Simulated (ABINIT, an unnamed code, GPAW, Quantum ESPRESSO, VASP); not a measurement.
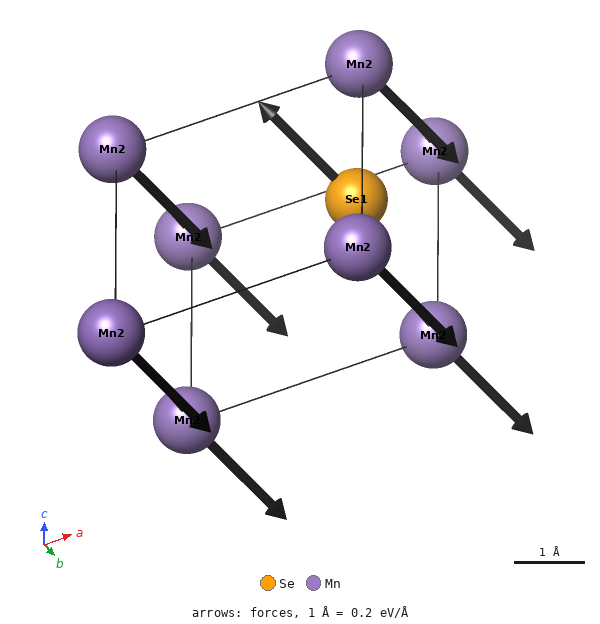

MnSe (2 atoms) with its atoms moved off their places at random, by some hundredths of an ångström. The arrows are the forces from unnamed-code LAPW (all-electron). The parent cell is a structure as deposited in the Crystallography Open Database.

```
Se Mn
1.0
     0.00000    2.91000    2.91000
     2.91000    0.00000    2.91000
     2.91000    2.91000    0.00000
Se Mn
1 1
Direct
  0.74046 0.76411 0.75328
  0.98277 0.00222 0.01638
```

The same cell was run in five programs or potential sets. Alike in all runs: functional PBE; k mesh 8 × 8 × 8 on the run's cell of 2 atoms; occupations fermi-dirac, width 0.05 eV; collinear spin, ferromagnetic start; no spin-orbit coupling. The table gives the Cartesian components of the force on Se1; with the net force removed, that on Mn2 is equal and opposite.

```tsv
program	Fx on Se1 (eV/Å)	Fy on Se1 (eV/Å)	Fz on Se1 (eV/Å)
unnamed-code LAPW (all-electron)	0.037	0.091	-0.313
ABINIT (JTH PAW PBE v2.0)	0.037	0.092	-0.315
VASP (PBE potentials, release 64 Se, Mn_pv)	0.037	0.091	-0.315
Quantum ESPRESSO (SSSP 1.3 efficiency)	?	?	?
GPAW (PAW data 1.2.1)	0.038	0.094	-0.322
```

Question: What does Quantum ESPRESSO (SSSP 1.3 efficiency) give?

Answer: (0.037, 0.091, -0.314) eV/Å on Se1. The medians of the other rows are 0.037, 0.092, -0.315 eV/Å.

Question: How well do the programs agree?

Answer: The size of the force spans 0.328 to 0.338 eV/Å. Against the median force vectors, the rows deviate by 0.001 eV/Å rms or less as a rule, and GPAW (PAW data 1.2.1) most, by 0.008 eV/Å. With one functional throughout, the spread comes from potentials, basis sets and numerical settings, or from slightly different magnetic solutions. Deviations count direction as well as size.

Caveat: only a ferromagnetic start was run, and an antiferromagnetic order may lie lower in energy; a cell with one magnetic atom can't hold antiferromagnetic order, which such compounds often take.

Run times:

|  | unnamed code | ABINIT | VASP | Quantum ESPRESSO | GPAW |
| --- | --- | --- | --- | --- | --- |
| wall time | 171 s | – | – | – | – |
| run on | 2 threads | – | – | – | – |
| processor | Intel Xeon Platinum 8259CL (Skylake/Cascade Lake) | – | – | – | – |
| launch command | `dft run input.yaml --threads 2 --pin off --max-ram 5120MiB --backend cpu --events-out ev --progress --plain --runs-dir out` | `abinit run.abi > log 2>&1` | `mpirun -np 1 vasp_std > vasp.out` | `OMP_NUM_THREADS=2 pw.x -in pw.in > pw.out` | `OMP_NUM_THREADS=1 python run.py` |

Time is that of a single run on a host shared with other jobs, which can slow it. A time includes anything else that the run computed. The unnamed code was a development build. Quantum ESPRESSO was version 7.5.
